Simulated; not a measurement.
**Si$_{23}$PbC$_{24}$ (cell with a defect): density, localisation and related maps**

```cif
data_structure
_symmetry_space_group_name_H-M 'P 1'
_symmetry_Int_Tables_number 1
_cell_length_a 7.9993
_cell_length_b 7.9993
_cell_length_c 7.9993
_cell_angle_alpha 84.054
_cell_angle_beta 84.054
_cell_angle_gamma 84.054
_cell_volume 504.14
loop_
_atom_site_label
_atom_site_type_symbol
_atom_site_fract_x
_atom_site_fract_y
_atom_site_fract_z
_atom_site_occupancy
Pb1 Pb 0.66589 0.33256 0.49922 1
Si1 Si 0.33309 0.99976 0.16642 1
Si2 Si 0.49571 0.16528 0.83806 1
Si3 Si 0.00473 0.16237 0.33195 1
Si4 Si 0.49861 0.67140 0.32904 1
Si5 Si 0.16514 0.33351 0.00156 1
Si6 Si 0.83839 0.99630 0.66978 1
Si7 Si 0.66685 0.83490 0.99847 1
Si8 Si 0.32963 0.50311 0.67172 1
Si9 Si 0.16823 0.83180 0.50018 1
Si10 Si 0.83644 0.50505 0.16297 1
Si11 Si 0.99958 0.66625 0.83292 1
Si12 Si 0.32787 0.16262 0.49845 1
Si13 Si 0.00064 0.83375 0.16596 1
Si14 Si 0.16708 0.99929 0.83397 1
Si15 Si 0.66512 0.99453 0.32928 1
Si16 Si 0.16742 0.49970 0.33447 1
Si17 Si 0.83303 0.16781 0.00075 1
Si18 Si 0.50114 0.83409 0.66637 1
Si19 Si 0.33263 0.66731 0.00041 1
Si20 Si 0.00686 0.33251 0.66968 1
Si21 Si 0.83635 0.67352 0.49917 1
Si22 Si 0.49595 0.33178 0.16120 1
Si23 Si 0.66584 0.50301 0.84019 1
C1 C 0.52415 0.19081 0.35748 1
C2 C 0.20818 0.87485 0.04151 1
C3 C 0.37458 0.04162 0.70709 1
C4 C 0.87376 0.04125 0.20829 1
C5 C 0.37496 0.54042 0.20792 1
C6 C 0.04192 0.20775 0.87757 1
C7 C 0.70901 0.87890 0.54226 1
C8 C 0.54109 0.71090 0.87526 1
C9 C 0.21224 0.37559 0.54235 1
C10 C 0.04423 0.70859 0.37442 1
C11 C 0.70893 0.37568 0.04557 1
C12 C 0.87338 0.54004 0.70671 1
C13 C 0.52504 0.38090 0.73766 1
C14 C 0.20808 0.03624 0.37296 1
C15 C 0.36957 0.20630 0.04141 1
C16 C 0.90433 0.19171 0.54757 1
C17 C 0.37710 0.70775 0.54123 1
C18 C 0.04109 0.37456 0.21043 1
C19 C 0.70789 0.04376 0.87442 1
C20 C 0.53963 0.87474 0.20290 1
C21 C 0.20396 0.54259 0.87787 1
C22 C 0.04453 0.87062 0.70925 1
C23 C 0.71423 0.57099 0.35837 1
C24 C 0.87592 0.71120 0.03729 1
```

Method: DFT PBE, scalar-relativistic, plane waves, PAW.

Core electrons are frozen (PAW), and the valence fields are smoothed inside the atomic spheres.

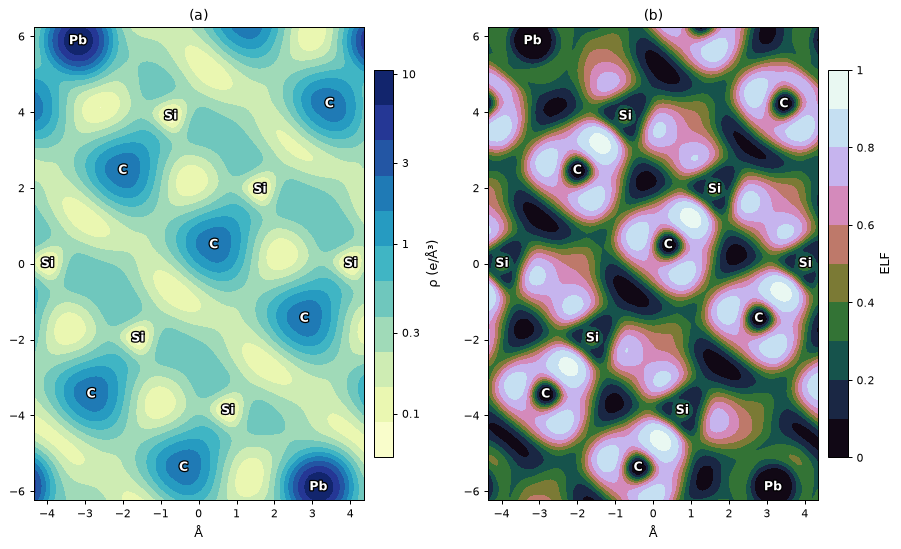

Figure 1. (a) valence charge density (pseudo); (b) electron localisation function on the (011̄) plane of the calculation cell.

Question: Read the bonding off the picture.

Answer:
- The plane passes through Pb, Si and C nuclei.
- Atoms just off the plane (Si, 0.9 Å away and C, 0.9 Å away) can leave unmarked features too.
- Si–C (1.90 Å): ρ at the midpoint is about 0.86 e/Å³; the ELF peaks at about 0.95 between the atoms (localised, covalent bonding).
- Between the atoms the lowest density in this plane is 0.09 e/Å³.

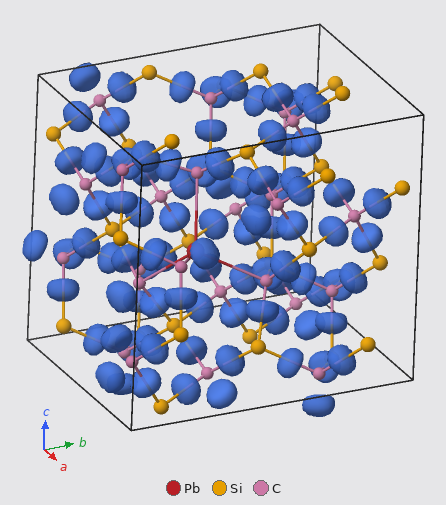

Figure 2. Isosurface of the electron localisation function at 0.85 (blue), seen slightly off an axis. Only the valence region is drawn (cores and ρ < 0.01 e/Å³ removed). Sticks mark near contacts.

Question: Where are the electrons localised?

Answer: The ELF exceeds this value in 92 regions between bonded C–Si atoms (shared pairs), counted in one cell of 48 atoms. Any copies at cell faces, edges or corners count once. Along the contacts the grid gives the following. Si–C (1.85 Å): the ELF peaks at about 0.95 between the atoms, as expected for localised, covalent bonding. Pb–C (2.16 Å): the ELF peaks at about 0.75 in the valence shell of C, 0.7 Å from its nucleus, and is about 0.35 at the midpoint.

Question: Does the calculation give a band gap?

Answer: It is gapped, with a Kohn–Sham gap of 2.7 eV at the computed k-points (the band edges may lie off the mesh, which would make the gap smaller).

Cost: a run of the PBE relaxation behind this (48 atoms in its input) took 59 s of wall time on 4 threads of Arm Neoverse V1, with a peak memory of 1.1 GiB. Launch command: `dft run input.yaml --threads 4 --pin off --max-ram 6144MiB --backend cpu --events-out ev --progress --plain --runs-dir out`. The host was shared, so the time is rough. The program was a development build.
